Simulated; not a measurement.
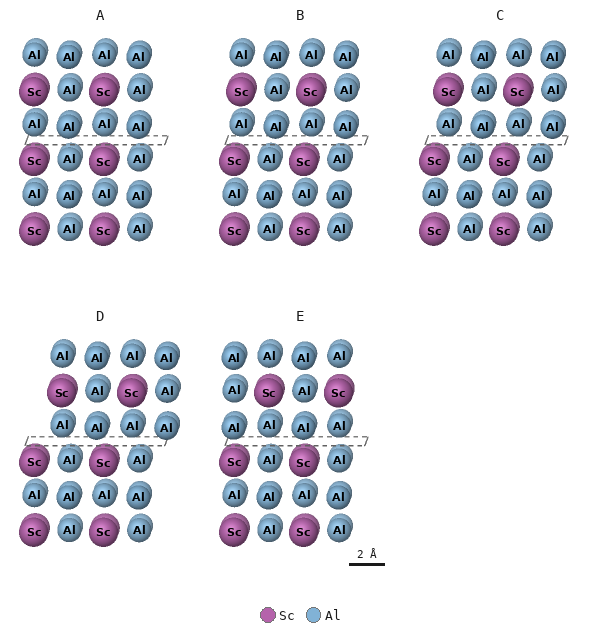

A scan of a crystal of ScAl3 (Pm-3m) along one coordinate. The picture is a spheres-only view of the layers on both sides of the dashed plane, seen from the side, nearly along that plane.

The calculation used an electronic-structure code, DFT PBE, scalar-relativistic, plane waves, PAW. (plane-wave cutoff 420 eV; k-point mesh 11 × 11 × 4; occupations gaussian; smearing width 0.15 eV; no spin polarisation). Energies (free energies at the smearing named) are counted from the relaxed crystal.

### What is being scanned?

The crystal above a cut along the (1 0 0) plane of the conventional cell (between a plane of Al/Sc below and one of Al above, 2.05 Å apart) is slid rigidly by fractions of an in-plane lattice vector 4.11 Å long (a generalised stacking fault). In the frames the slip is 0.00 (A), 0.10 (B), 0.20 (C), 0.40 (D), 0.50 (E). One cut stands in each cell, which starts 12.3 Å high; nothing is relaxed, and the dashed outline marks the cut. Their energies are 0 mJ/m², 297 mJ/m², 1245 mJ/m², 4343 mJ/m², 5035 mJ/m².

Run times: 6 of the runs behind this (PBE single point; inputs of 12 atoms) took 20 to 51 s of wall time each (median 47 s), on 2 threads of Arm Neoverse V1. The hosts were shared, so the times are rough. The program was a development build.
